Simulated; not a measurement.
# Two runs on AlRu

System: AlRu (Pm-3m, 2 atoms in the cell, total charge −0.2).
Method of the first run: DFT PBE, scalar-relativistic, plane waves, PAW, no spin polarisation.

The structure derives from an entry of the Crystallography Open Database. Text and figures count atoms from 1; the logs count them from 0 in places.

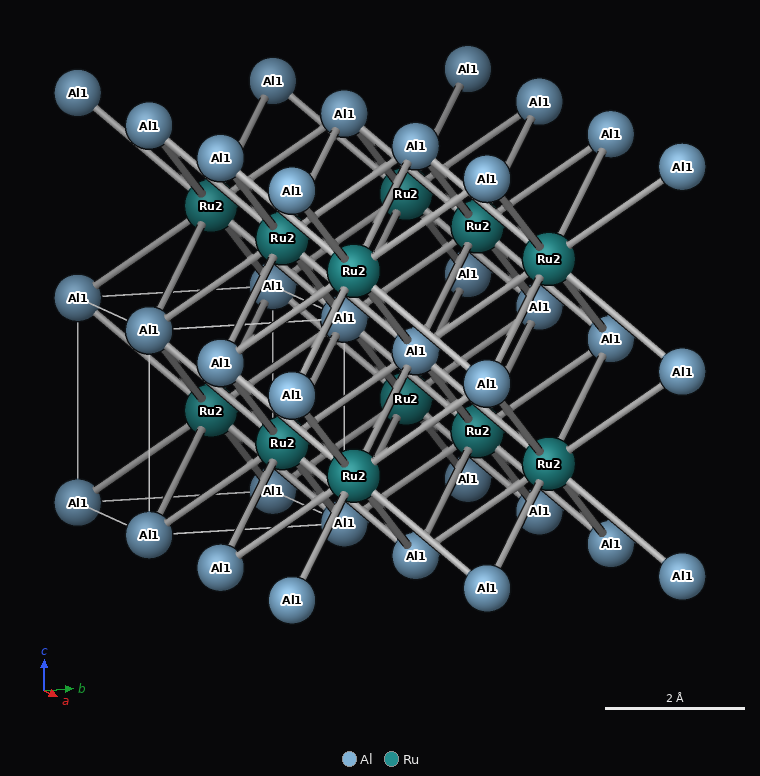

**Figure 1.** The structure as given in the input (ball-and-stick view of the cell of the calculation, repeated 3 × 2 × 2, seen slightly off an axis; atoms are numbered from 1 in the order of the input). Near neighbours in the crystal (not all of them lie inside the picture): Al has 8 Ru at 2.59 Å; Ru has 8 Al at 2.59 Å.

**Input, the first run**
```yaml
crystal:
  lattice:
    - [2.9916, 0.0, 0.0]
    - [0.0, 2.9916, 0.0]
    - [0.0, 0.0, 2.9916]
  atoms:
    - { symbol: Al, position: [0.0, 0.0, 0.0] }
    - { symbol: Ru, position: [0.5, 0.5, 0.5] }
total_charge: -0.2
basis:
  ecutwfc: 420
  fft_grid_basis: typed
kpoints:
  mp_grid: { grid: [12, 12, 12] }
hamiltonian:
  xc: pbe
scf:
  occupations: { method: gaussian, width: 0.05 }
output:
  forces: true
  stress: true
  eigenvalues: true
  bader: true
  write_density: true
  volumetric_format: npy
```

Launched with:
```bash
dft run input.yaml --threads 1 --pin off --max-ram 2560MiB --backend cpu --events-out ev --progress --plain --runs-dir out
```

Hardware: 1 thread of Intel Xeon (Granite Rapids), 12 GiB of memory available, shared host.

**Output, shortened to warnings, some set-up lines, iterations and results (the first run)**
```
Basis set: ecut = 420 eV, 485 PW (Γ), exchange–correlation on 40×40×40 points (8 copies of the dense FFT grid, shifted against one another)
Symmetry: 48 space group operations
k-points: 84 of 1728
Initial density: superposition of atomic densities (neutral atoms scaled as one to the charged cell's electrons: chi_scale 0, normalization atom), corrected by the library's trained network
[...]
SCF iter   1: F=—  HF=-6414.449531 eV  |F-HF|=—  |Δ(HF+E_count)|=         —  Δρ=5.33e-2  dr2=9.98e-1  ethr=1.77e-3  ⟨swp⟩=5.1  Hψ=6144  notcnv=0
SCF iter   2: F=—  HF=-6414.307333 eV  |F-HF|=—  |Δ(HF+E_count)|=   1.42e-1  Δρ=3.02e-2  dr2=3.63e-1  ethr=1.77e-3  ⟨swp⟩=2.0  Hψ=2188  notcnv=0  defer=19
SCF iter   3: F=—  HF=-6414.230898 eV  |F-HF|=—  |Δ(HF+E_count)|=   7.64e-2  Δρ=2.17e-3  dr2=1.51e-3  ethr=1.77e-3  ⟨swp⟩=2.1  Hψ=1812  notcnv=0  defer=20
SCF iter   4: F=—  HF=-6414.230626 eV  |F-HF|=—  |Δ(HF+E_count)|=   2.73e-4  Δρ=2.40e-4  dr2=4.53e-6  ethr=7.88e-6  ⟨swp⟩=2.1  Hψ=2078  notcnv=0  defer=19
SCF iter   5: F=—  HF=-6414.230509 eV  |F-HF|=—  |Δ(HF+E_count)|=   1.16e-4  Δρ=3.51e-5  dr2=1.39e-7  ethr=2.36e-8  ⟨swp⟩=2.1  Hψ=1906  notcnv=0  defer=19
SCF iter   6: F=-6414.230509 eV  HF=-6414.230509 eV  |F-HF|=2.24e-9  |Δ(HF+E_count)|=   2.71e-8  Δρ=6.62e-6  dr2=5.33e-9  ethr=5.21e-10  ⟨swp⟩=5.7  Hψ=4907  notcnv=0
SCF 1 converged in 6 iterations: F = -6414.230509 eV  dr2 = 5.33e-9
SCF converged after 6 iterations
Free energy (F): -6414.230509 eV
Harris-Foulkes:  -6414.230509 eV  (|F-HF|=2.24e-9)
Internal energy: -6414.228132 eV  (E = F + TS)
E sigma→0 (E₀):  -6414.229321 eV
Entropy (-TS):   -0.002378 eV (-1.189 meV/atom)
Fermi energy:    16.311653 eV
--- Per-component energies (eV) ---
  E_band       = -115.172989
  E_kinetic    = 547.725625
  E_local      = -1800.002906  (includes V_loc(G=0)·N_el)
  E_nonlocal   = 356.107103
  E_hartree    = 641.313237
  E_xc         = -234.597399
  E_vxc        = -273.831468  (∫ρ·V_xc dr)
  E_paw        = -3929.949842  (= ΣΔE_a)
  E_vpaw       = -227.794320  (= ΣTr[D̂ρ^β])
  E_aug_tail   = -0.000174  (compensation charges beyond the density's cutoff)
  E_ewald      = -1994.823776
  E_smearing   = -0.002378  (= −TS)
  E_closure    = 0.000000  (closes the sum)
  E_deformation_potential = -5.001244  (in the stress; not in F)
  Σ components = -6414.230509   (vs F -6414.230509, Δ=0.00e0)
--- Forces (eV/Å), atoms counted from 1 ---
  atom   1  Al    -0.00000000     0.00000000     0.00000000
  atom   2  Ru     0.00000000     0.00000000     0.00000000
  max |Σ_I F_I| component: 8.04e-29 eV/Å
--- Stress (GPa, compression-positive) ---
       -3.984659      -0.000000      -0.000000
       -0.000000      -3.984659       0.000000
        0.000000       0.000000      -3.984659
  P = ⅓ Tr σ = -3.9847 GPa (-39.847 kbar)
--- Bader charges: 2 sites ---
  site symbol  charge [e]  shift [e]
     0     Al      1.9126     0.0002
     1     Ru     -2.1126     0.0002
  estimated error of the sums over rays = 5.2e-4 e
```

The input of the second run differs as follows (lines with − go, lines with + come):
```diff
-total_charge: -0.2
+  elf: true
```

What does this change do to the results?

The total energies belong to different systems, so their difference says nothing on which is more stable or more accurate. The pressure goes from −3.98 to 2.43 GPa. A charged cell is computed with a uniform neutralising background, so its energy and pressure depend on the cell and aren't those of a real crystal. The number of SCF iterations is the same.

**Output, shortened to warnings, some set-up lines, iterations and results (the second run)**
```
Basis set: ecut = 420 eV, 485 PW (Γ), exchange–correlation on 40×40×40 points (8 copies of the dense FFT grid, shifted against one another)
Symmetry: 48 space group operations
k-points: 84 of 1728
Initial density: superposition of atomic densities (neutral atoms: chi_scale 0, normalization atom), corrected by the library's trained network
[...]
SCF iter   1: F=—  HF=-6417.473257 eV  |F-HF|=—  |Δ(HF+E_count)|=         —  Δρ=4.09e-3  dr2=3.73e-3  ethr=1.77e-3  ⟨swp⟩=5.2  Hψ=6311  notcnv=0
SCF iter   2: F=—  HF=-6417.472682 eV  |F-HF|=—  |Δ(HF+E_count)|=   5.75e-4  Δρ=2.38e-3  dr2=1.50e-3  ethr=1.96e-5  ⟨swp⟩=2.1  Hψ=2079  notcnv=0  defer=2
SCF iter   3: F=—  HF=-6417.472395 eV  |F-HF|=—  |Δ(HF+E_count)|=   2.87e-4  Δρ=2.76e-4  dr2=1.49e-5  ethr=7.88e-6  ⟨swp⟩=2.1  Hψ=1424  notcnv=0  defer=2
SCF iter   4: F=—  HF=-6417.472288 eV  |F-HF|=—  |Δ(HF+E_count)|=   1.07e-4  Δρ=8.27e-5  dr2=1.10e-6  ethr=7.83e-8  ⟨swp⟩=2.0  Hψ=1517  notcnv=0  defer=2
SCF iter   5: F=-6417.472288 eV  HF=-6417.472288 eV  |F-HF|=5.68e-9  |Δ(HF+E_count)|=   8.58e-8  Δρ=1.18e-5  dr2=1.27e-8  ethr=5.82e-9  ⟨swp⟩=2.3  Hψ=1820  notcnv=0  defer=2
SCF iter   6: F=-6417.472288 eV  HF=-6417.472288 eV  |F-HF|=1.26e-10  |Δ(HF+E_count)|=   1.32e-9  Δρ=1.77e-6  dr2=2.61e-10  ethr=6.67e-11  ⟨swp⟩=2.9  Hψ=3865  notcnv=0
SCF 1 converged in 6 iterations: F = -6417.472288 eV  dr2 = 2.61e-10
SCF converged after 6 iterations
Free energy (F): -6417.472288 eV
Harris-Foulkes:  -6417.472288 eV  (|F-HF|=1.26e-10)
Internal energy: -6417.470222 eV  (E = F + TS)
E sigma→0 (E₀):  -6417.471255 eV
Entropy (-TS):   -0.002066 eV (-1.033 meV/atom)
Fermi energy:    16.106364 eV
--- Per-component energies (eV) ---
  E_band       = -119.830033
  E_kinetic    = 543.277914
  E_local      = -1798.040921  (includes V_loc(G=0)·N_el)
  E_nonlocal   = 354.611670
  E_hartree    = 638.983308
  E_xc         = -232.258081
  E_vxc        = -270.769493  (∫ρ·V_xc dr)
  E_paw        = -3929.220163  (= ΣΔE_a)
  E_vpaw       = -226.875139  (= ΣTr[D̂ρ^β])
  E_aug_tail   = -0.000174  (compensation charges beyond the density's cutoff)
  E_ewald      = -1994.823776
  E_smearing   = -0.002066  (= −TS)
  E_closure    = -0.000000  (closes the sum)
  Σ components = -6417.472288   (vs F -6417.472288, Δ=0.00e0)
--- Forces (eV/Å), atoms counted from 1 ---
  atom   1  Al    -0.00000000    -0.00000000    -0.00000000
  atom   2  Ru     0.00000000     0.00000000    -0.00000000
  max |Σ_I F_I| component: 2.69e-29 eV/Å
--- Stress (GPa, compression-positive) ---
        2.430868       0.000000       0.000000
        0.000000       2.430868       0.000000
        0.000000       0.000000       2.430868
  P = ⅓ Tr σ = 2.4309 GPa (24.309 kbar)
--- Bader charges: 2 sites ---
  site symbol  charge [e]  shift [e]
     0     Al      1.9332     0.0000
     1     Ru     -1.9332     0.0000
  estimated error of the sums over rays = 4.9e-4 e
```

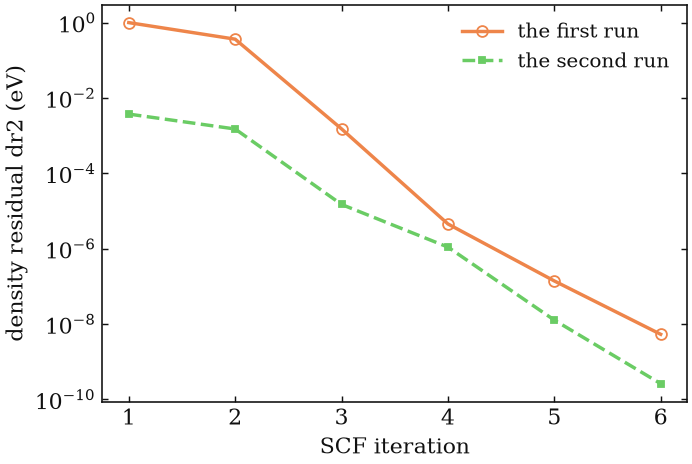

**Figure 2.** Convergence of the two runs: density residual dr2 against the SCF iteration. The first run takes 6 iterations in all, and the second run takes 6.

**The two runs side by side**

| quantity | the first run | the second run |
| --- | --- | --- |
| outcome | converged | converged |
| free energy per atom (eV) | −3207.1153 | −3208.7361 |
| energy per atom, smearing taken to zero (eV) | −3207.1147 | −3208.7356 |
| gap on the mesh (eV) | 0.00 | 0.00 |
| pressure (GPa) | −3.98 | 2.43 |
| largest force (eV/Å) | 0.000 | 0.000 |
| SCF iterations | 6 | 6 |
| irreducible k-points | 84 | 84 |
| plane waves at Γ | 485 | 485 |
| wall time (shared host) | 8.3 s | 8.8 s |
